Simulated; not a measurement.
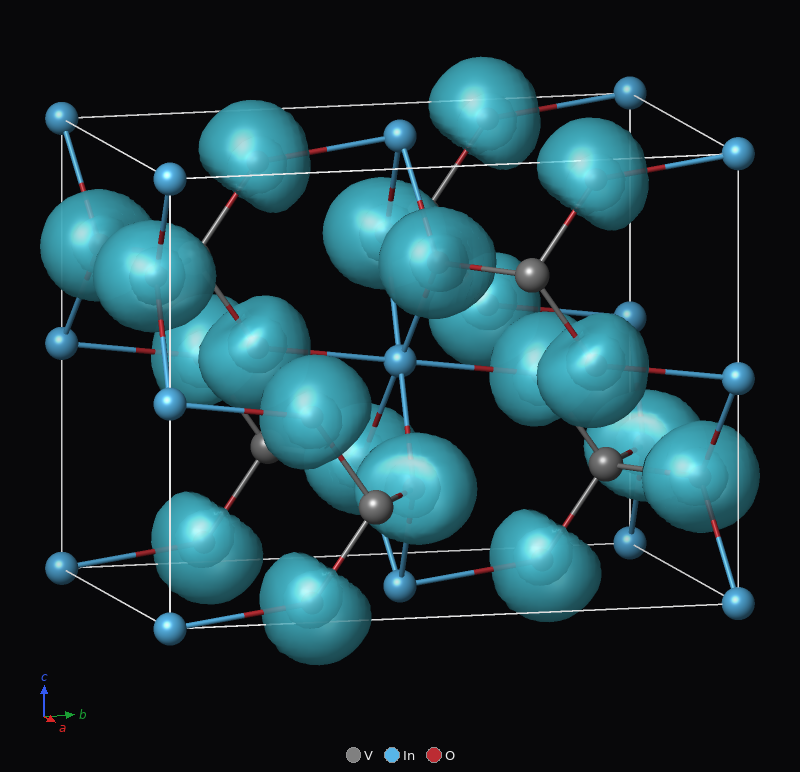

*VInO4. Isosurface of the ELF at 0.75 (cyan), seen slightly off an axis. Only the valence region is drawn (cores and ρ < 0.01 e/Å³ removed). Sticks mark near contacts.*

Space group Cmcm; not relaxed (largest force 0.6 eV/Å); computed without spin polarisation.

These are results of DFT r2SCAN, scalar-relativistic, plane waves, PAW, not measurements.

In a PAW calculation such maps are meaningful between the atoms, not at the nuclei.

Question: Where are the electrons localised?

Answer: The ELF exceeds this value in 16 regions wrapped around O (the valence shell of each), counted in one cell of 24 atoms. Any copies at cell faces, edges or corners count once.

Values along some short contacts:
V–O (1.67 Å): the ELF peaks at about 0.75 in the valence shell of O, 0.5 Å from its nucleus, and is about 0.30 at the midpoint. In–O (2.16 Å): the ELF peaks at about 0.85 in the valence shell of O, 0.6 Å from its nucleus, and is about 0.15 at the midpoint: no shared electron pair shows on this line.

Cost: the r2SCAN single point behind this (12 atoms in its input) took 41 s of wall time on 2 threads of Arm Neoverse V1, with a peak memory of 0.96 GiB. Command: `dft run input.yaml --threads 2 --pin off --max-ram 3584MiB --backend cpu --events-out ev --progress --plain --runs-dir out`. The host was shared with other jobs. The program was a development build.
